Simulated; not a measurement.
**Li$_{3}$Bi: density, localisation and related maps**

```
CELL_PARAMETERS angstrom
6.49381 0.00000 0.00000
0.00000 6.49381 0.00000
0.00000 0.00000 6.49381
ATOMIC_POSITIONS crystal
Li 0.75000 0.25000 0.25000
Li 0.25000 0.75000 0.25000
Li 0.25000 0.25000 0.75000
Li 0.75000 0.75000 0.75000
Li 0.50000 0.00000 0.00000
Li 0.00000 0.50000 0.00000
Li 0.00000 0.00000 0.50000
Li 0.50000 0.50000 0.50000
Li 0.25000 0.25000 0.25000
Li 0.75000 0.75000 0.25000
Li 0.75000 0.25000 0.75000
Li 0.25000 0.75000 0.75000
Bi 0.00000 0.00000 0.00000
Bi 0.50000 0.50000 0.00000
Bi 0.50000 0.00000 0.50000
Bi 0.00000 0.50000 0.50000
```

Space group Fm-3m; a structure from a database of computed crystals, not necessarily the ambient phase; changed on purpose from its base cell (strained, and its atoms moved where the space group lets them); computed pressure about 2 GPa in this cell.

All numbers below come from an electronic-structure code, DFT PBEsol, scalar-relativistic, plane waves, PAW.

Core electrons are frozen (PAW), and the valence fields are smoothed inside the atomic spheres.

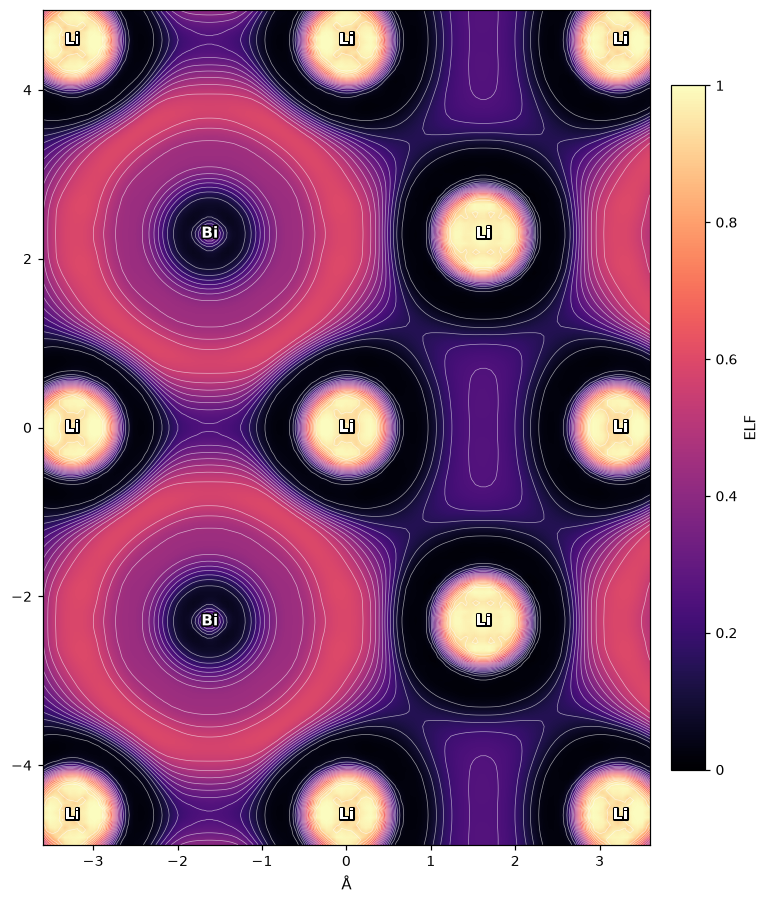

Figure 1. Electron localisation function on the (101) plane of the conventional cell.

### Describe what can be read from this map.

- The plane passes through Li and Bi nuclei.
- Li–Bi (2.81 Å): the ELF reaches about 0.60 near the midpoint.
- Li–Bi (3.25 Å): the ELF reaches about 0.60 near the midpoint.
- The features right at Li lie inside the PAW spheres, where the map follows smoothed inner orbitals and isn't to be read closely.

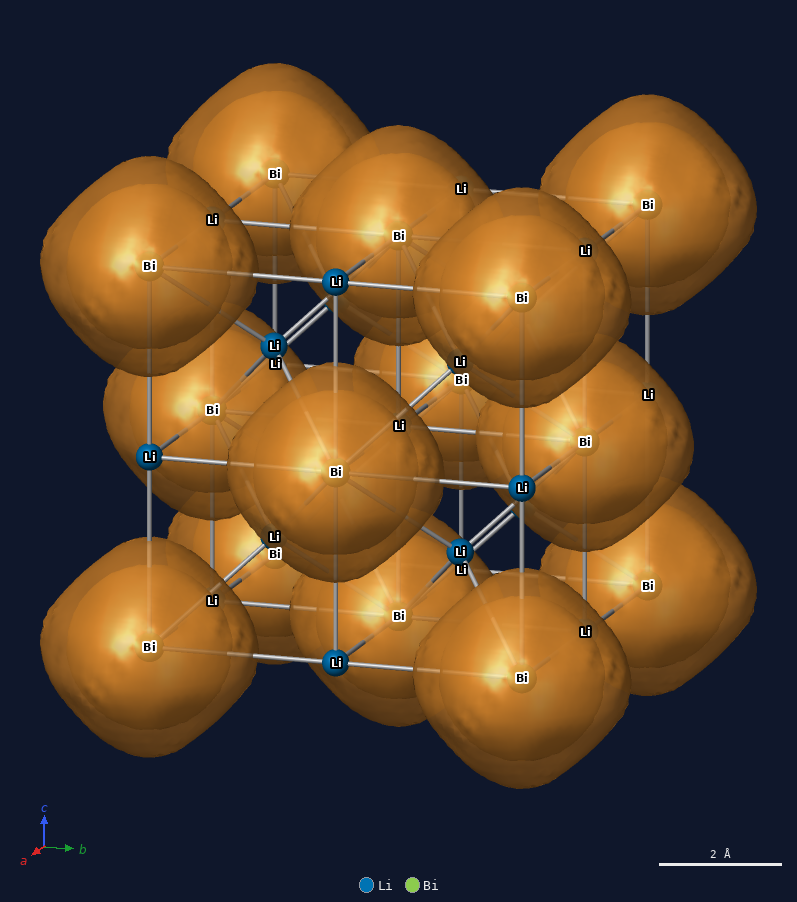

Figure 2. Isosurface of the ELF at 0.55 (orange), seen slightly off an axis. Only the valence region is drawn (cores and ρ < 0.01 e/Å³ removed). Sticks mark near contacts.

### Identify the bonds, lone pairs and shells in this picture.

The surface consists of four regions wrapped around Bi (the valence shell of each), counted in one cell of 16 atoms. Regions shared between cells count once.

### Metal or insulator at this level of theory?

It is gapped, with a Kohn–Sham gap of 0.43 eV at the computed k-points (the band edges may lie off the mesh, which would make the gap smaller).

Run time: the PBEsol single point behind this (4 atoms in its input) took 12 s of wall time on one thread (processor not recorded). Command: `dft run input.yaml --threads 1 --pin off --max-ram 1331MiB --backend cpu --events-out ev --progress --plain --runs-dir out`. The program was a development build.
